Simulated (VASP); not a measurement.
**From CrB to VS**

System: CrB (Cmcm, 4 atoms in the cell).
Method of the first run: Kohn-Sham DFT of a periodic cell, PBE, VASP PAW PBE potentials, recommended, spin-polarised (VASP 6.6.1).
System of the second run: VS (4 atoms in the cell).

On the first run: The structure derives from an entry of the Crystallography Open Database. On the second run: The structure derives from an entry of the Crystallography Open Database. 

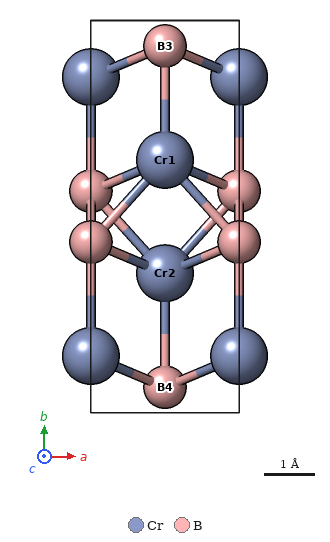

Figure 1. The input geometry (ball-and-stick view of the cell 2 times as large as that of the calculation, set on its symmetry axes, along the c axis; atoms are numbered from 1 in the order of the input).

### INCAR, the first run
```
SYSTEM = CrB
PREC     = Accurate       ! precision mode
ENCUT    = 520            ! plane-wave cutoff, eV
EDIFF    = 1E-6           ! SCF threshold, eV
ISMEAR   = 0              ! smearing method
SIGMA    = 0.1            ! smearing width, eV
LREAL    = .FALSE.        ! projectors in reciprocal space
LASPH    = .TRUE.         ! aspherical terms in the spheres
NELM     = 120            ! most SCF steps
ALGO     = Normal         ! electronic algorithm
ISIF     = 3              ! what is computed and relaxed
LWAVE    = .FALSE.        ! write WAVECAR
LCHARG   = .FALSE.        ! write CHGCAR
ISPIN    = 2              ! spin polarisation
MAGMOM   = 3 3 0 0        ! initial moments
LORBIT   = 11             ! projections on sites
LMAXMIX  = 4              ! l up to which the mixer works
GGA      = PE             ! functional
IBRION   = 2              ! ionic algorithm
NSW      = 90             ! ionic steps
EDIFFG   = -0.01          ! ionic threshold
```

### KPOINTS, the first run
```
Automatic mesh
0
G
  12 12 12
  0 0 0
```

### POSCAR, the first run
```
CrB
1.0
    1.4845000000     -3.9290000000      0.0000000000
    1.4845000000      3.9290000000      0.0000000000
    0.0000000000      0.0000000000      2.9320000000
Cr B
2 2
Direct
    0.8555000000      0.1445000000      0.7500000000
    0.1445000000      0.8555000000      0.2500000000
    0.5650000000      0.4350000000      0.7500000000
    0.4350000000      0.5650000000      0.2500000000
```

Launched with:
```bash
cat potpaw_PBE.64/Cr_pv/POTCAR potpaw_PBE.64/B/POTCAR > POTCAR
mpirun -np 1 vasp_std > vasp.out
```

Hardware: 1 thread of Intel Xeon (Granite Rapids), 64 GiB of memory available, shared host.

### OSZICAR and lines of OUTCAR (the first run)
```
N       E                     dE             d eps       ncg     rms          rms(c)
DAV:   1     0.296871213306E+03    0.29687E+03   -0.17241E+04 26536   0.161E+03
DAV:   2    -0.265177316917E+02   -0.32339E+03   -0.31097E+03 26728   0.459E+02
DAV:   3    -0.412104611481E+02   -0.14693E+02   -0.14337E+02 31662   0.107E+02
DAV:   4    -0.414939018317E+02   -0.28344E+00   -0.28267E+00 30408   0.139E+01
DAV:   5    -0.415019685555E+02   -0.80667E-02   -0.80653E-02 36254   0.220E+00    0.340E+01
DAV:   6    -0.362123382664E+02    0.52896E+01   -0.75973E+01 30414   0.852E+01    0.141E+01
DAV:   7    -0.345919725308E+02    0.16204E+01   -0.13863E+01 28454   0.433E+01    0.448E+00
[...]
DAV:   4    -0.345695914064E+02    0.72044E-05   -0.48548E-05 27796   0.501E-02    0.593E-03
DAV:   5    -0.345695908947E+02    0.51172E-06   -0.28604E-06 27908   0.197E-02
   9 F= -.34569591E+02 E0= -.34562269E+02  d E =0.109682E-05  mag=    -0.0000
       N       E                     dE             d eps       ncg     rms          rms(c)
DAV:   1    -0.345696895316E+02   -0.98125E-04   -0.19742E-03 27820   0.703E-01    0.944E-02
DAV:   2    -0.345696318655E+02    0.57666E-04   -0.72881E-04 29734   0.331E-01    0.433E-02
DAV:   3    -0.345696010654E+02    0.30800E-04   -0.99044E-05 29776   0.125E-01    0.127E-02
DAV:   4    -0.345695993402E+02    0.17253E-05   -0.13778E-05 27796   0.269E-02    0.310E-03
DAV:   5    -0.345695991613E+02    0.17890E-06   -0.69174E-07 14318   0.103E-02
  10 F= -.34569599E+02 E0= -.34562282E+02  d E =-.716972E-05  mag=     0.0000
[... from OUTCAR:]
  free energy    TOTEN  =       -34.56959916 eV
  energy without entropy =      -34.55496508  energy(sigma->0) =      -34.56228212
 E-fermi :  10.9800     XC(G=0): -13.6456     alpha+bet :-20.2940
  free  energy   TOTEN  =       -34.5695991613 eV
  energy  without entropy=      -34.5549650778  energy(sigma->0) =      -34.56228212
```

For the second run the input was changed thus:
```diff
-SYSTEM = CrB
+SYSTEM = VS
-MAGMOM   = 3 3 0 0        ! initial moments
+MAGMOM   = 2 2 0 0        ! initial moments
-  12 12 12
+  9 9 5
-CrB
+VS
-    1.4845000000     -3.9290000000      0.0000000000
-    1.4845000000      3.9290000000      0.0000000000
-    0.0000000000      0.0000000000      2.9320000000
-Cr B
+    3.3400000000      0.0000000000      0.0000000000
+   -1.6700000000      2.8925248500      0.0000000000
+    0.0000000000      0.0000000000      5.7850000000
+V S
-    0.8555000000      0.1445000000      0.7500000000
-    0.1445000000      0.8555000000      0.2500000000
-    0.5650000000      0.4350000000      0.7500000000
-    0.4350000000      0.5650000000      0.2500000000
+    0.0000000000      0.0000000000      0.0000000000
+    0.0000000000      0.0000000000      0.5000000000
+    0.3333333300      0.6666666700      0.2500000000
+    0.6666666700      0.3333333300      0.7500000000
```

What does this change do to the results?

The total energies belong to different systems, so their difference says nothing on which is more stable or more accurate. The volume per atom goes from 8.35 to 13.31 Å³. The SCF takes 64 iterations over all geometry steps against 67. The irreducible k-points go from 301 to 36. On the same kind of shared host the second run took about 0.29 times as long.

### OSZICAR and lines of OUTCAR (the second run)
```
N       E                     dE             d eps       ncg     rms          rms(c)
DAV:   1     0.431091201656E+03    0.43109E+03   -0.20945E+04  3672   0.162E+03
DAV:   2    -0.177192036607E+01   -0.43286E+03   -0.42551E+03  3663   0.488E+02
DAV:   3    -0.313786646461E+02   -0.29607E+02   -0.29030E+02  4762   0.119E+02
DAV:   4    -0.321258879691E+02   -0.74722E+00   -0.73732E+00  4469   0.178E+01
DAV:   5    -0.321372351469E+02   -0.11347E-01   -0.11337E-01  4582   0.236E+00    0.298E+01
DAV:   6    -0.298477255538E+02    0.22895E+01   -0.36058E+01  4500   0.450E+01    0.991E+00
DAV:   7    -0.295745161568E+02    0.27321E+00   -0.71315E+00  4398   0.225E+01    0.859E+00
[...]
   6 F= -.29790643E+02 E0= -.29785727E+02  d E =-.181145E-01  mag=     0.0000
       N       E                     dE             d eps       ncg     rms          rms(c)
DAV:   1    -0.297994316351E+02   -0.87890E-02   -0.23901E-01  3656   0.560E+00    0.908E-01
DAV:   2    -0.297928113543E+02    0.66203E-02   -0.56980E-02  3932   0.224E+00    0.330E-01
DAV:   3    -0.297912982946E+02    0.15131E-02   -0.69384E-03  3982   0.681E-01    0.135E-01
DAV:   4    -0.297910406445E+02    0.25765E-03   -0.12327E-03  4026   0.261E-01    0.780E-02
DAV:   5    -0.297910302106E+02    0.10434E-04   -0.39704E-05  4647   0.529E-02    0.494E-02
DAV:   6    -0.297910225107E+02    0.76999E-05   -0.16599E-05  3922   0.376E-02    0.725E-03
DAV:   7    -0.297910224573E+02    0.53394E-07   -0.15952E-06  2523   0.120E-02
   7 F= -.29791022E+02 E0= -.29786116E+02  d E =-.379401E-03  mag=    -0.0000
[... from OUTCAR:]
  free energy    TOTEN  =       -29.79102246 eV
  energy without entropy =      -29.78121034  energy(sigma->0) =      -29.78611640
 E-fermi :  11.0003     XC(G=0): -12.3214     alpha+bet :-17.1442
  free  energy   TOTEN  =       -29.7910224573 eV
  energy  without entropy=      -29.7812103379  energy(sigma->0) =      -29.78611640
```

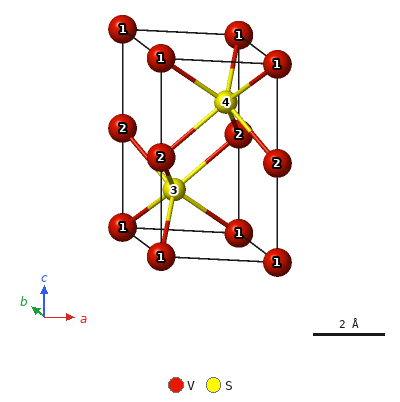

Figure 2. The input structure of the second run (ball-and-stick view of the cell of the calculation, seen slightly off an axis; atoms are numbered from 1 in the order of the input).

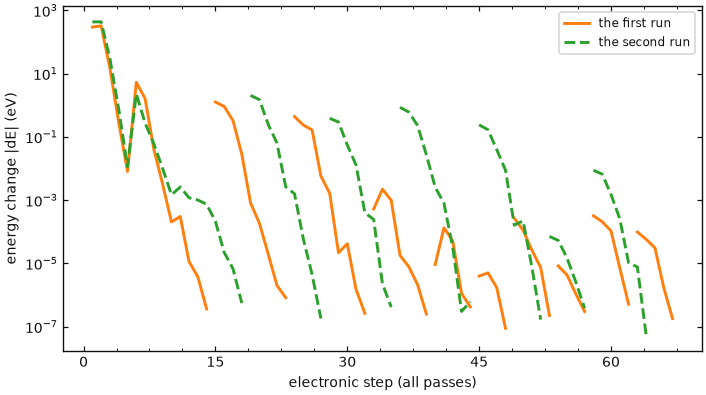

Figure 3. Convergence of the two runs: energy change |dE| against the electronic step. A break in a curve parts two SCF passes. The first run takes 67 steps in all, and the second run takes 64.

### The two runs side by side

| quantity | the first run | the second run |
| --- | --- | --- |
| outcome | converged | converged |
| free energy per atom (eV) | −8.6424 | −7.4478 |
| energy per atom, smearing taken to zero (eV) | −8.6406 | −7.4465 |
| gap on the mesh (eV) | 0.00 | 0.00 |
| net moment of the cell (μB) | 0.00 | 0.00 |
| pressure (GPa) | 0.01 | −0.04 |
| volume per atom (Å³) | 8.35 | 13.31 |
| largest force (eV/Å) | 0.002 | 0.000 |
| SCF iterations | 67 | 64 |
| irreducible k-points | 301 | 36 |

Of two timed runs behind this (PBE cell relaxation; inputs of 4 atoms), the shorter took 4.2 min of wall time and the longer 14 min, on one MPI rank of Intel Xeon 6975P-C (Granite Rapids). The machines were shared with other jobs, which can slow a run.
